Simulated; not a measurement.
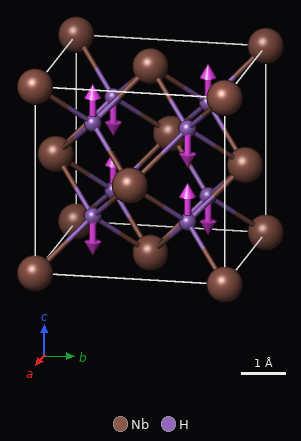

One vibrational mode of solid NbH2 at the zone centre. Displacements are drawn as pink arrows; their common scale and sign are arbitrary. Style: ball-and-stick. Shown: the conventional cell (4 times the calculation's cell), slightly off an axis. Lengths and directions refer to the drawn axes.

Theory: DFT LDA, scalar-relativistic, plane waves, PAW.

Input
```yaml
crystal:
  lattice:
    - [0.0, 2.2489469727, 2.2489469727]
    - [2.2489469727, 0.0, 2.2489469727]
    - [2.2489469727, 2.2489469727, 0.0]
  atoms:
    - { symbol: Nb, position: [0.0, 0.0, 0.0] }
    - { symbol: H, position: [0.25, 0.25, 0.25] }
    - { symbol: H, position: [0.75, 0.75, 0.75] }
basis:
  ecutwfc: 420
kpoints:
  mp_grid: { grid: [16, 16, 16] }
hamiltonian:
  xc: lda
scf:
  occupations: { method: fermi_dirac, width: 0.15 }
output:
  eigenvalues: true
phonons:
  method: dfpt
  eigenvectors: true
```

Launched with:
```bash
dft run input.yaml --threads 1 --pin off --max-ram 3072MiB --backend cpu --events-out ev --progress --plain --runs-dir out
```

The frequencies depend somewhat on the k-mesh and the smearing.

### Describe the mode and give its frequency.

This is the T₂g mode (triply degenerate; one member of the set is drawn) at 1313 cm⁻¹, the highest optical level, Raman-active by symmetry. The Nb atoms stay at rest; atoms of one kind move against one another, with no net shift of their sublattice.

A run of the LDA phonon calculation behind this took 25 s on one thread of Arm Neoverse V1, with a peak memory of 0.53 GiB. The host was shared with other jobs. The program was a development build.
